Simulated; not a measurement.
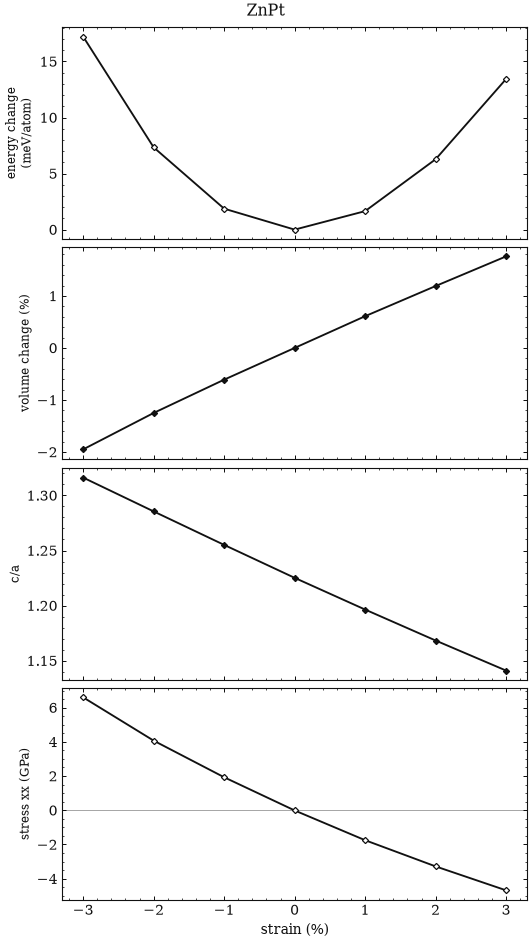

Computed with an electronic-structure code: energy, stress and cell of a relaxed crystal along a series of strains, atoms and what the cell freedom names relaxed within the symmetry; stress is positive in compression; plane waves with PAW datasets, Γ-centred k mesh; energies extrapolated to zero smearing. Level: PBE, no spin polarisation.

wave cutoff 420 eV; k mesh 14×14×12; occupations Gaussian; smearing width 0.1 eV; strain kind biaxial in the ab plane; cell freedom length and tilt of c free.

Cell as given: a = 2.877 Å, b = 2.877 Å, c = 3.525 Å, α = 90.00°, β = 90.00°, γ = 90.00°; 2 atoms.

**Figure.** Energy change, volume change, c/a and stress xx against strain for ZnPt, space group P4/mmm (No. 123).

The stress yy equals the stress xx.

The energy rises on both sides of the starting structure, which is therefore the lowest of these points. The energy change is 17.22 meV/atom at strain −3 % and 13.44 meV/atom at 3 %; the lowest computed point is at strain 0 % (0.00 meV/atom), in a single well. The volume change rises from −1.95 % at strain −3 % to 1.76 % at 3 %. The c/a falls from 1.3162 at strain −3 % to 1.1410 at 3 %. The stress xx falls from 6.60 GPa at strain −3 % to −4.68 GPa at 3 %, and changes sign near 0 %.

Wall times with 2 atoms in the input: PBE single point, 6.2 s; PBE cell relaxation (6 runs), 22 to 31 s each. They ran on one thread (processor not recorded). Each time covers all that its run computed. The program was a development build.
